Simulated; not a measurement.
Input file:

```
crystal:
  lattice:
    - [-3.8390485965, 0.0, 0.0]
    - [1.0e-10, 6.6494272218, 0.0]
    - [1.9195242982, -3.3247136109, -6.0116310912]
  atoms:
    - { symbol: Sn, position: [0.0, 0.0, 0.0] }
    - { symbol: Sn, position: [0.5, 0.5, 0.0] }
    - { symbol: Se, position: [0.8674235016, 0.2007568349, 0.7348470031] }
    - { symbol: Se, position: [0.3674235015, 0.7007568349, 0.7348470031] }
    - { symbol: Se, position: [0.1325764984, 0.7992431651, 0.2651529969] }
    - { symbol: Se, position: [0.6325764984, 0.2992431651, 0.2651529969] }
basis:
  ecutwfc: 420
kpoints:
  mp_grid: { grid: [8, 8, 8] }
hamiltonian:
  xc: pbe
  dispersion: d3bj
scf:
  occupations: { method: gaussian, width: 0.03 }
output:
  forces: true
  stress: true
  eigenvalues: true
  write_density: true
  write_potential: true
  elf: true
  volumetric_format: npy
```

Command:

```sh
dft run input.yaml --threads 1 --pin off --max-ram 2560MiB --backend cpu --events-out ev --progress --plain --runs-dir out
```

Space group P-3m1.

Method: DFT PBE+D3(BJ), scalar-relativistic, plane waves, PAW.

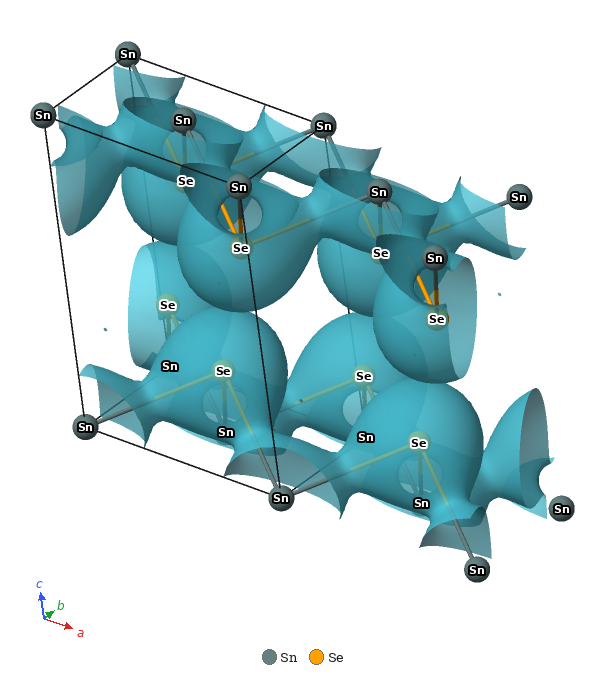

SnSe2. Isosurface of the valence charge density (pseudo) at 0.3 e/Å³ (cyan), seen slightly off an axis. Sticks mark near contacts.

The density is the valence pseudo-density of a PAW calculation; it isn't the true density close to the nuclei.

> What does this surface tell about the bonding?

At this value the density is joined into sheets; it holds about 85 % of the electrons treated as valence (semicore included). It bridges the shortest Sn–Se (2.73 Å) contacts, where the density stays above the isovalue. On the grid the lowest density along these lines, outside the cores, is 0.37 e/Å³ (Sn–Se, 2.73 Å).

The PBE+D3(BJ) single point behind this (6 atoms in its input) took 92 s on one thread of Intel Xeon Platinum 8259CL (Skylake/Cascade Lake), with a peak memory of 1.1 GiB. The host was shared with other jobs. The program was a development build.
